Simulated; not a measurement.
System: rutile-type SnO₂, space group P4_2/mnm (No. 136), 6 atoms in the cell.

```xyz
6
Lattice="4.7380 0.0000 0.0000 0.0000 4.7380 0.0000 0.0000 0.0000 3.1865" Properties=species:S:1:pos:R:3 pbc="T T T"
Sn    2.3690    2.3690    1.5933
Sn    0.0000    0.0000    0.0000
O     3.8240    0.9140    1.5933
O     3.2830    3.2830    0.0000
O     0.9140    3.8240    1.5933
O     1.4550    1.4550    0.0000
```

Method: PBEsol, built-in PAW, no spin polarisation, no spin-orbit coupling, 6×6×8 k mesh, 420 eV cutoff, Fermi-Dirac smearing of 0.05 eV.

Predict the main features of the band structure. The path is Γ–X–M–Γ–Z–R–A–Z|X–R|M–A.

The bands leave a gap. The gap along this path is 1.18 eV and direct: both edges lie at Γ. The top valence level at Γ is a single band, not degenerate (spin aside). The top valence band spans 1.3 eV and the lowest conduction band 5.3 eV. The direct gaps are 7.43 eV at Z, 5.01 eV at X and 1.18 eV at Γ.

The PAW data sets were made with another functional. LDA, GGA and most meta-GGA functionals understate gaps. The cell is at 5 GPa in this functional.

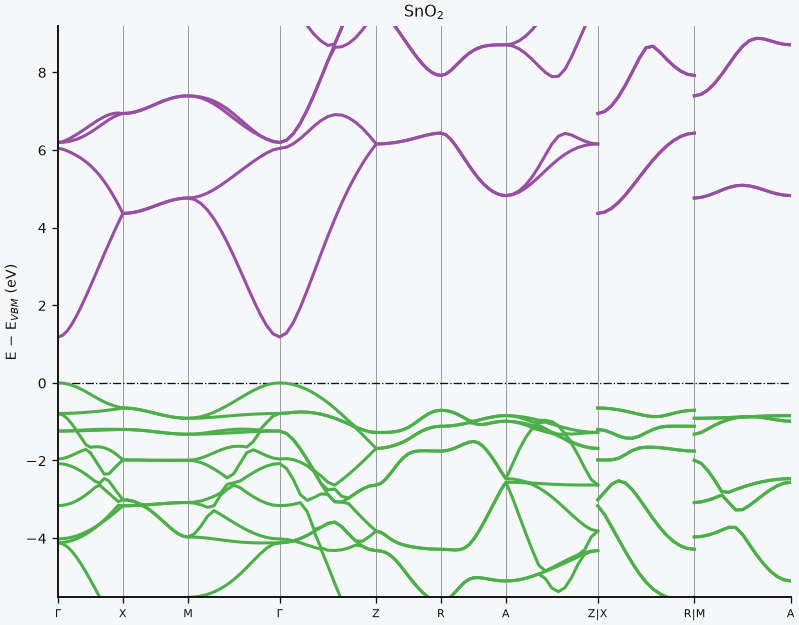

Band structure. Energies are counted from the top of the valence band.

Timing: a run of the PBEsol band structure behind this (6 atoms in its input) took 12 s (wall time) on 2 threads of Intel Xeon Platinum 8259CL (Skylake/Cascade Lake), with a peak memory of 0.54 GiB. The host was shared, so the time is rough. The program was a development build.
